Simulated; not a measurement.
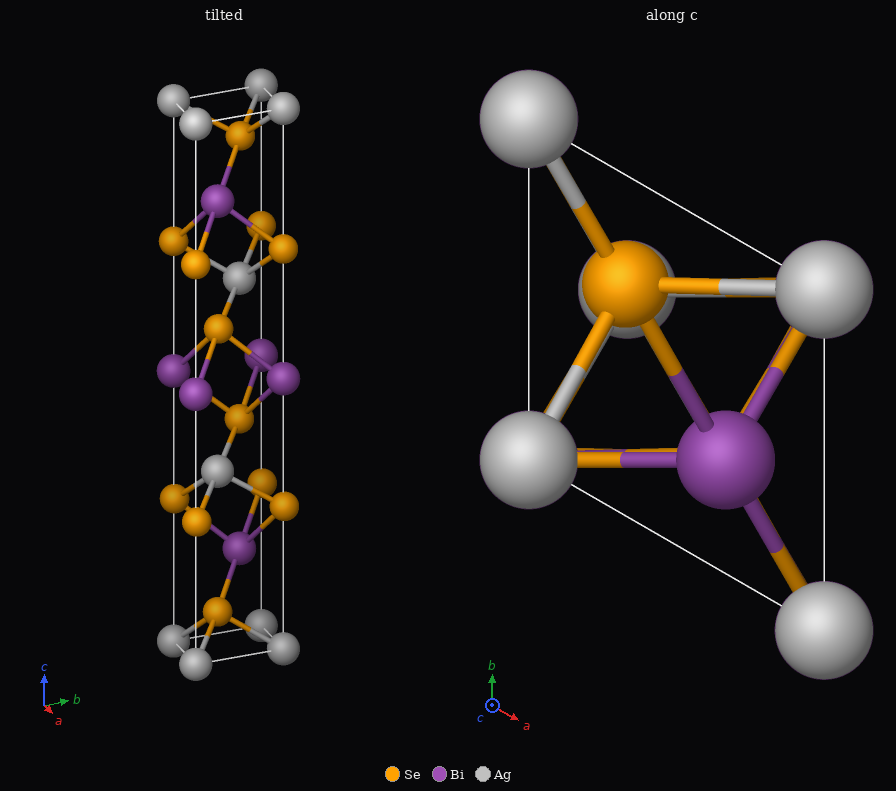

Structure drawing (ball-and-stick), viewed slightly off an axis and along the c axis. The wireframe shows the drawn cell (a repeat of the simulation cell).

The cell is given by a = 4.16 Å, b = 4.16 Å, c = 19.79 Å, α = 90.00°, β = 90.00°, γ = 120.00°.

Connected in the drawing: Ag–Se up to 3.44 Å, Bi–Se up to 3.48 Å (cut-off distances).

Determine the stoichiometry.

Answer. AgBiSe₂. The cell holds 3 Ag, 3 Bi, 6 Se, counting shared atoms by their share.

What extended units do the bonds make?

Answer. The bonds build a three-dimensional framework.

Name the symmetric structure of which this is a distorted version.

Answer. It is a distorted form of a rhombohedral (trigonal R) structure, space group R-3m (No. 166) within 0.25 Å: α-NaFeO₂ type.

The model was built from a structure as deposited in the Crystallography Open Database. The cell was then strained or its atoms displaced on purpose. It was set up as input for a calculation with the program.

Timing: the PBE single point behind this (4 atoms in its input) lasted 8 s of wall time on one thread (processor not recorded). The command was `dft run input.yaml --threads 1 --pin off --max-ram 1331MiB --backend cpu --events-out ev --progress --plain --runs-dir out`. The program was a development build.
